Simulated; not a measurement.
Consider this structure.

```
CELL_PARAMETERS angstrom
4.91752 0.00000 0.00000
0.00000 4.91752 0.00000
0.00000 0.00000 4.91752
ATOMIC_POSITIONS crystal
Ca 0.00000 0.00000 0.00000
Pb 0.00000 0.50000 0.50000
Pb 0.50000 0.50000 0.00000
Pb 0.50000 0.00000 0.50000
```

### What crystal do these data define?

The compound is CaPb₃. Space group Pm-3m (No. 221), lattice primitive cubic. Prototype: Cu₃Au (L1₂) type. In the cell are 1 Ca, 3 Pb, which makes 1 formula unit. Each Ca has twelve Pb in a cuboctahedral arrangement at 3.48 Å. Each Pb atom is coordinated by eight Pb and four Ca in a cuboctahedral arrangement (3.48 Å to Pb, 3.48 Å to Ca). The bonds build a three-dimensional framework.

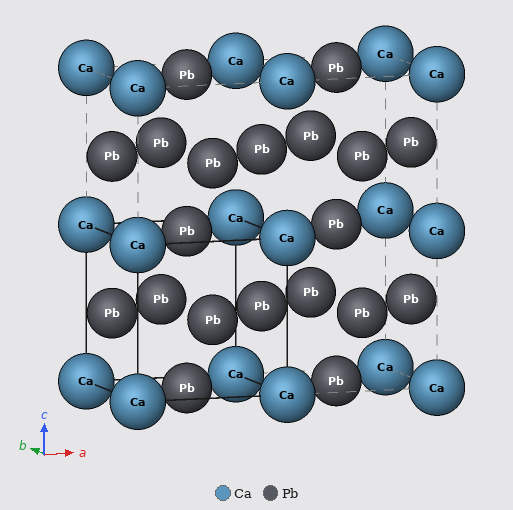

Spheres-only model, viewed slightly off an axis. A block of 2×1×2 cells is shown, with one conventional unit cell in solid outline.

The cell started as a structure listed in the Materials Project. Earlier steps of the study may have refined or changed the cell and positions. A calculation with the program used it as input.

Run time: the run behind this (4 atoms in its input) took 62 s of wall time on one thread of Arm Neoverse V1. The command was `dft run input.yaml --threads 1 --pin off --max-ram 4096MiB --backend cpu --events-out ev --progress --plain --runs-dir out`. The host was shared with other jobs. The program was a development build.
